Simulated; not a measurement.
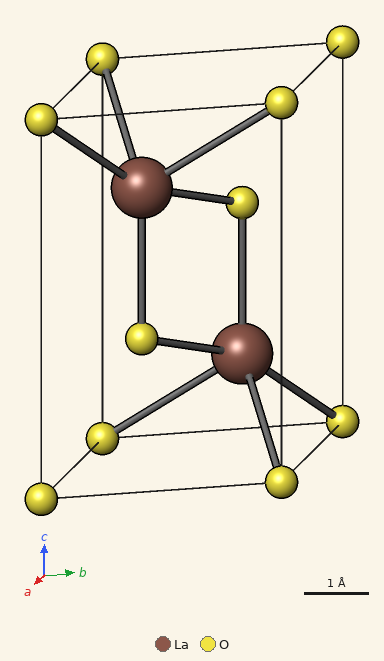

Phonons of solid La2O3, at the zone centre. Style: ball-and-stick. Shown: the cell of the calculation, slightly off an axis.

The calculation used DFT PBE, scalar-relativistic, plane waves, PAW.

The input:
```yaml
crystal:
  lattice:
    - [3.9403681579, 0.0, 0.0]
    - [-1.970184079, 3.412458925, 0.0]
    - [0.0, 0.0, 6.1881044843]
  atoms:
    - { symbol: La, position: [0.6666666667, 0.3333333333, 0.7526168428] }
    - { symbol: La, position: [0.3333333333, 0.6666666667, 0.2473831572] }
    - { symbol: O, position: [0.6666666667, 0.3333333333, 0.3547189015] }
    - { symbol: O, position: [0.3333333333, 0.6666666667, 0.6452810985] }
    - { symbol: O, position: [0.0, 0.0, 0.0] }
basis:
  ecutwfc: 420
kpoints:
  mp_grid: { grid: [6, 6, 4] }
hamiltonian:
  xc: pbe
scf:
  occupations: { method: fixed }
output:
  eigenvalues: true
phonons:
  method: dfpt
  dielectric: true
  rigid_motions: translations
  eigenvectors: true
  qmesh: [2, 2, 1]
  temperatures: { t_max: 1000, t_step: 100 }
  qpath:
    path:
      - [[0.0, 0.0, 0.0], [0.5, 0.0, 0.0], [0.33333333, 0.33333333, 0.0], [0.0, 0.0, 0.0], [0.0, 0.0, 0.5], [0.5, 0.0, 0.5], [0.33333333, 0.33333333, 0.5], [0.0, 0.0, 0.5]]
      - [[0.5, 0.0, 0.5], [0.5, 0.0, 0.0]]
      - [[0.33333333, 0.33333333, 0.5], [0.33333333, 0.33333333, 0.0]]
    npoints: 8
```

Launched with:
```bash
dft run input.yaml --threads 1 --pin off --max-ram 2560MiB --backend cpu --events-out ev --progress --plain --runs-dir out
```

Frequencies are those without the non-analytic (LO–TO) term.

> Which optical modes does it have, at what frequencies, and is it stable there?

The calculation's cell holds 5 atoms, so there are 12 optical modes, in 8 levels. The optical modes span 2E_g + 2E_u + 2A₂u + 2A₁g. No level is unstable.

```tsv
level	symmetry	frequency (cm⁻¹)	activity
1	E_g	97	Raman-active
2	E_u	164	infrared-active
3	A₂u	173	infrared-active
4	A₁g	181	Raman-active
5	E_u	344	infrared-active
6	E_g	379	Raman-active
7	A₁g	381	Raman-active
8	A₂u	426	infrared-active
```

The displacement patterns (one member of each degenerate set), 6 of the levels:

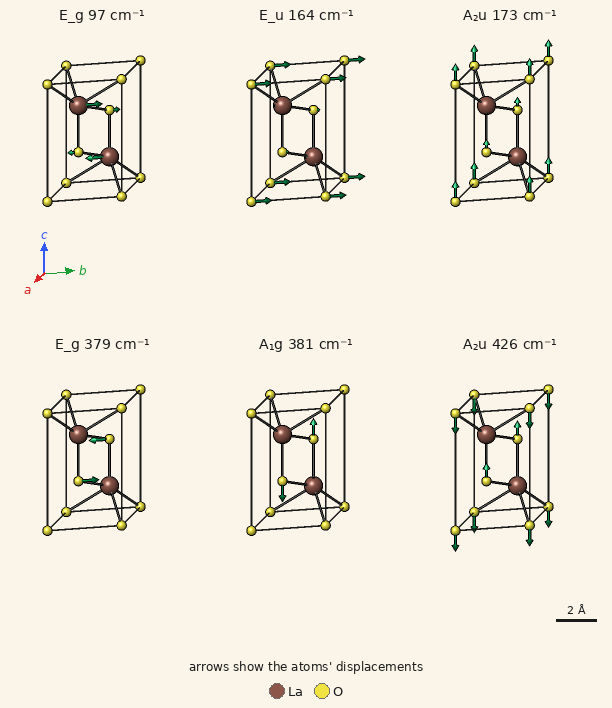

Time and hardware: the PBE phonon run behind this took 4 min on one thread of Intel Xeon Platinum 8488C (Sapphire Rapids), with a peak memory of 0.87 GiB. The host was shared, so the time is rough. The program was a development build.
